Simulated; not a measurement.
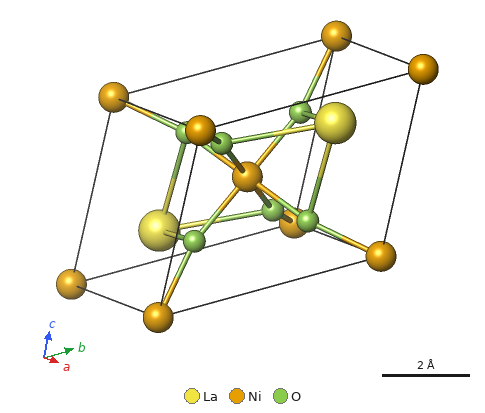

This ball-and-stick model is shown slightly off an axis. The simulation cell is drawn as a box.

```
CELL_PARAMETERS angstrom
2.76623 1.59708 4.43035
-2.76623 1.59708 4.43035
0.00000 -3.19416 4.43035
ATOMIC_POSITIONS crystal
La 0.25000 0.25000 0.25000
La 0.75000 0.75000 0.75000
Ni 0.00000 0.00000 0.00000
Ni 0.50000 0.50000 0.50000
O 0.79680 0.70320 0.25000
O 0.25000 0.79680 0.70320
O 0.70320 0.25000 0.79680
O 0.20320 0.29680 0.75000
O 0.75000 0.20320 0.29680
O 0.29680 0.75000 0.20320
```

The calculation used DFT, PAW plane waves, r2SCAN, with a 500 eV plane-wave basis, Brillouin-zone sampling on a 4×4×4 mesh, Methfessel-Paxton smearing of 0.27 eV, collinear spins.

Question: What magnetic order and moments does the run give?

Answer: In the lowest state found: ferromagnetic (within this cell). Site moments: 2 Ni +1.0 μB. The net spin moment of the whole cell is 2.0 μB.

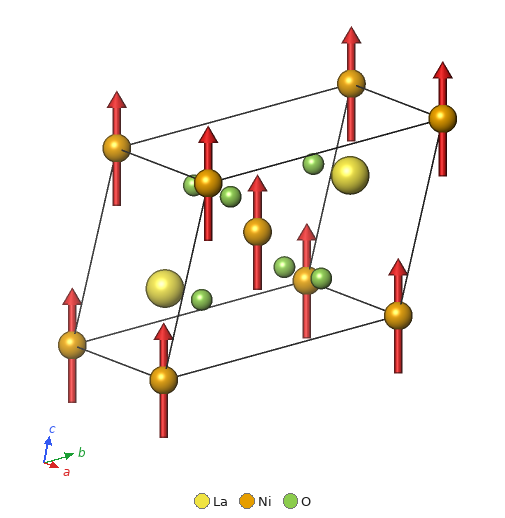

Arrows are the site magnetic moments above 0.25 μB (those induced on non-metal atoms are left out); longer means larger, and red and blue are up and down (without spin-orbit coupling the axis itself is arbitrary).

The model is a structure as deposited in the Crystallography Open Database, scaled to 104.4 % of the listed volume; its atoms and cell weren't optimised. It went into a calculation with the program.

At this level of theory the cell isn't at rest (stretched, at -8 GPa), so its distances can differ from those at equilibrium, the more so the softer the solid, and its magnetic state may change on relaxation.

The run behind this (10 atoms in its input) took 1.8 min of wall time on 2 threads (processor not recorded). The program was a development build.
